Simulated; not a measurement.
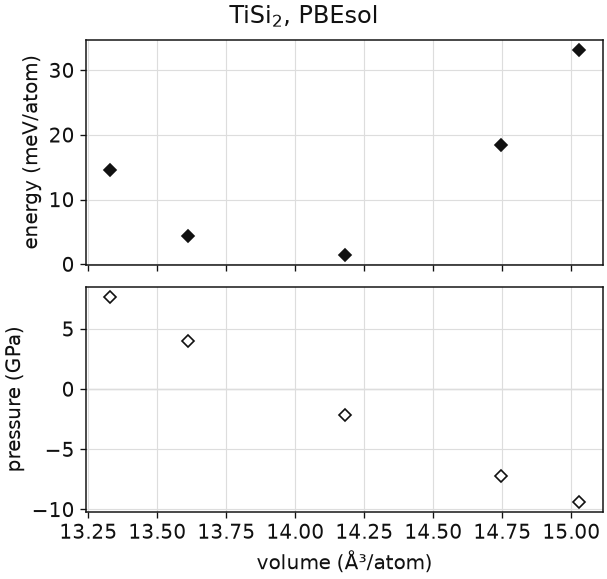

The figure shows the energy and pressure against volume for TiSi₂, space group Cmcm (No. 63).

Cell as given: a = 6.986 Å, b = 6.986 Å, c = 3.565 Å, α = 90.00°, β = 90.00°, γ = 150.73°; 6 atoms.

How it was computed, with an electronic-structure code: all-electron LAPW DFT, no spin polarisation; energies at scaled volumes of the given cell, shape and fractions fixed, counted from the fit's minimum, third-order Birch-Murnaghan fit. Level: PBEsol.

k mesh 8×8×8; occupations Fermi–Dirac; smearing width 0.05 eV; potentials all electron LAPW, scalar relativistic; program settings basis error eV/atom 0.001.

The points at volume 13.89 Å³/atom and 14.46 Å³/atom are left out of the plot. What values does the calculation give there?

```tsv
volume (Å³/atom)	energy (meV/atom)	pressure (GPa)
13.89	0.16	0.75
14.46	7.75	-4.83
```

Note: the atomic fractions, and in a volume scan the shape, are frozen while scaling, which makes layered, chain and framework solids too stiff.

The PBEsol equation of state behind this (6 atoms in its input) took 3.8 min of wall time on 4 threads of Intel Xeon Platinum 8375C (Ice Lake). The host was shared, so the time is rough. The program was a development build.
